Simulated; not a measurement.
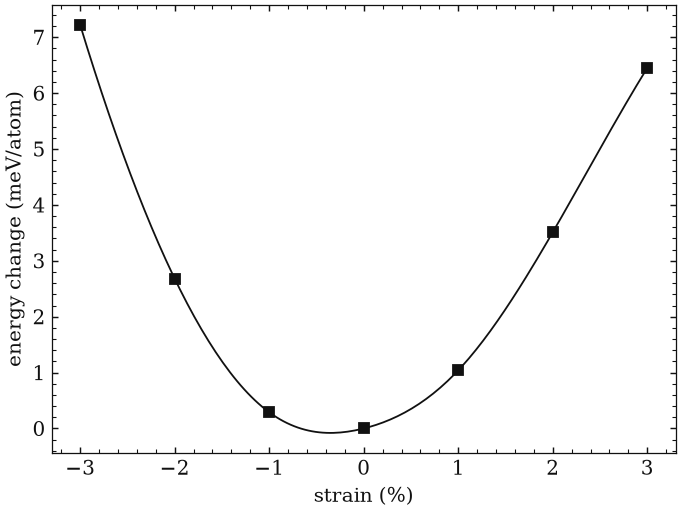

The picture above shows the energy change against strain.

How it was computed, with an electronic-structure code: energy, stress and cell of a relaxed crystal along a series of strains, atoms and what the cell freedom names relaxed within the symmetry; stress is positive in compression; plane waves with PAW datasets, Γ-centred k mesh; energies extrapolated to zero smearing. Level: PBEsol, no spin polarisation.

### For which of these solids was it computed?
A. NbPd₃, I4/mmm (No. 139), 15.0 Å³/atom, strain kind biaxial ab
B. TiRh, P4/mmm (No. 123), 14.4 Å³/atom, strain kind uniaxial a
C. Li₃Pb, Fm-3m (No. 225), 18.1 Å³/atom, strain kind isotropic

B, TiRh: energy change from 0.00 meV/atom to 7.22 meV/atom. The others give: NbPd₃, energy change from 0.00 meV/atom to 31.00 meV/atom; Li₃Pb, energy change from 0.00 meV/atom to 31.90 meV/atom.

For TiRh, limits of the calculation: given cell holds a small stress on this mesh.

Wall time of the runs with 2 to 8 atoms in the input: PBEsol single point (9 runs), 5.6 to 70 s each; PBEsol cell relaxation (12 runs), 1.7 to 5.2 min each. They ran on one thread of Arm Neoverse V1 or Arm Neoverse V2. Each time covers all that its run computed. The hosts were shared, and the program was a development build.
